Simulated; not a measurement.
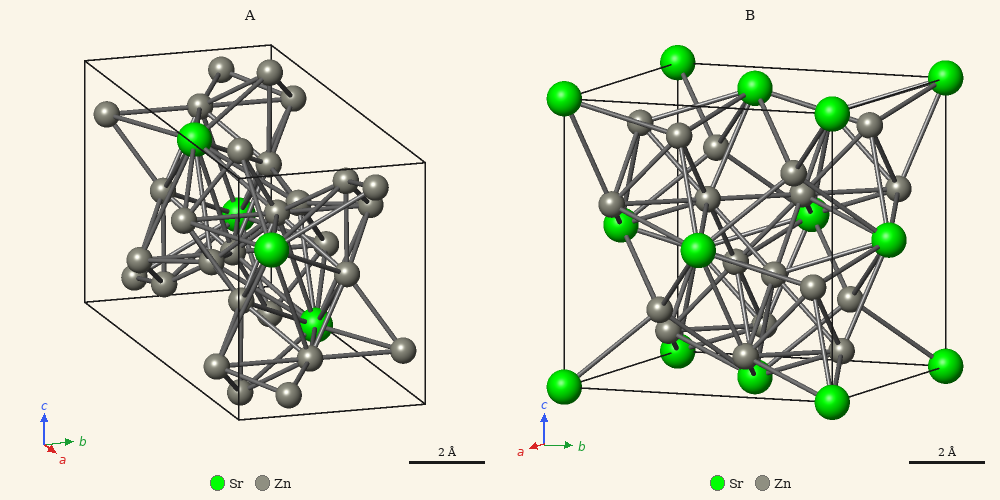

Two structures of SrZn5, each relaxed to rest (conventional cells in solid outline, small ones repeated, not to one scale). Method: DFT PBE, scalar-relativistic, plane waves, PAW, without spin polarisation.

Question: Which two forms are compared?

Answer: A: 24 atoms a cell on a primitive orthorhombic lattice, Pnma. B: 24 atoms a cell on a face-centred cubic lattice, F-43m.

Question: Which structure is more stable?

Answer: A is lower, by 151 meV/atom at this level of theory (energies at zero smearing). Volumes: A 19.5, B 19.6 Å³/atom.

One or both may be structure types tried for this composition rather than known phases.

Run times: of two timed runs behind this (PBE cell relaxation), the shorter took 76 s of wall time and the longer 16 min, on 1 to 4 threads of Arm Neoverse V1. Shared hosts; development build.
